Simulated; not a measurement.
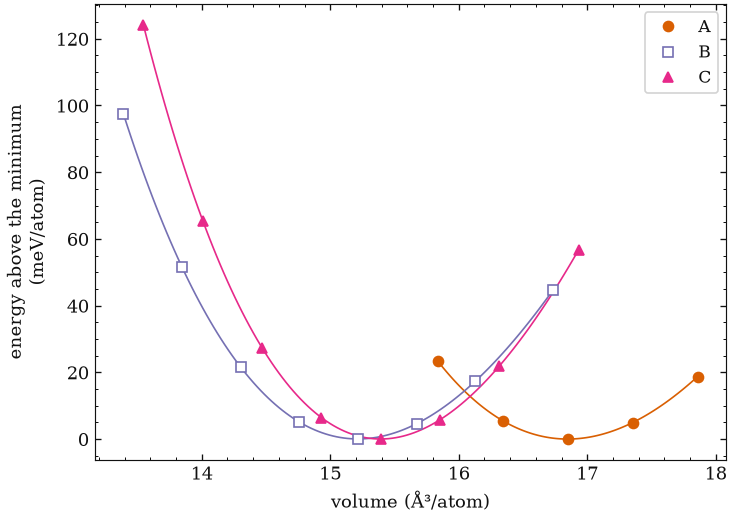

Plotted: energy above the minimum against volume, with one curve for each compound, for TaGa₃, TiGa₃ and ZrGa₃ (all in space group I4/mmm (No. 139)). The labels are replaced by letters.

Computed with an electronic-structure code: third-order Birch-Murnaghan fit to density functional energies at scaled volumes of the given relaxed cell, shape and atoms relaxed at each volume (as far as symmetry leaves them free); energies count from the fitted minimum; plane waves with PAW datasets, Γ-centred k mesh. Level: PBEsol, no spin polarisation.

wave cutoff 420 eV; occupations Gaussian; smearing width 0.1 eV.

### Which letter stands for which compound?

A: ZrGa3; B: TiGa3; C: TaGa3.

Cost: 21 of the runs behind this (inputs of 4 atoms) took 94 s to 4.1 min of wall time each (median 1.9 min), on one thread of Arm Neoverse V1 or Arm Neoverse V2. The hosts were shared, and the program was a development build.
